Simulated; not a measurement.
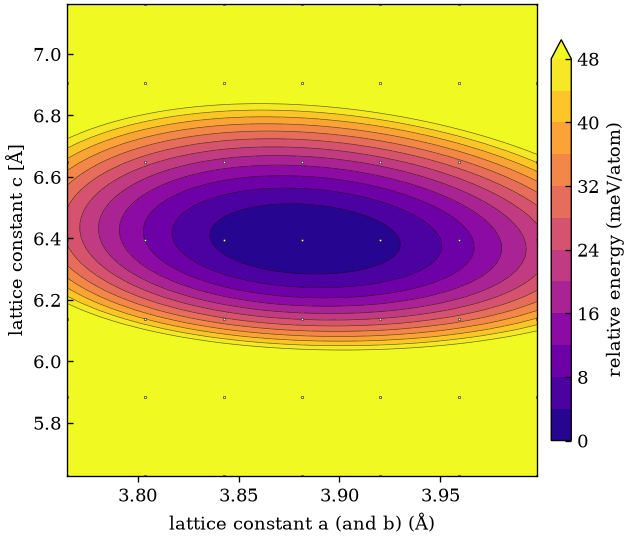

GaP (P6_3mc, No. 186; 4 atoms in the cell). The energy is mapped over the lattice constants a and c of the conventional cell. First axis: lattice constant a (and b). Second axis: lattice constant c. Nothing is relaxed (fractional coordinates fixed). The grid has 7 × 7 points. All energies are given in meV/atom relative to the lowest grid point. The band gap closes in part of the range. The calculation used DFT PBE, scalar-relativistic, plane waves, PAW. Settings: cutoff 420 eV, k-mesh 9×9×4 in the order of the run's cell vectors, gaussian smearing 0.05 eV, no spin polarisation.

Drawn: filled contours, dots at the grid points, one colour for all values above the top of the scale. Between grid points the surface is interpolated.

Estimate the position of the minimum and the force constants in these coordinates.

Answer. The interpolated minimum is at lattice constant a (and b) ≈ 3.881 Å, lattice constant c ≈ 6.394 Å. The curvatures there are about 15 eV/Å² and 2.5 eV/Å², with a cross term of about 0.76 eV/Å² (per cell of 4 atoms). Round the minimum the two coordinates are weakly coupled (coupling 0.13 in units of the two stiffnesses).

PAW datasets: the set soft_1.

Cost: the run behind this (4 atoms in its input) needed 11 min of wall time on one thread of Arm Neoverse N1. Command: `dft run input.yaml --threads 1 --pin off --max-ram 2048MiB --backend cpu --events-out ev --progress --plain --runs-dir out`. The host was shared, and the program was a development build.
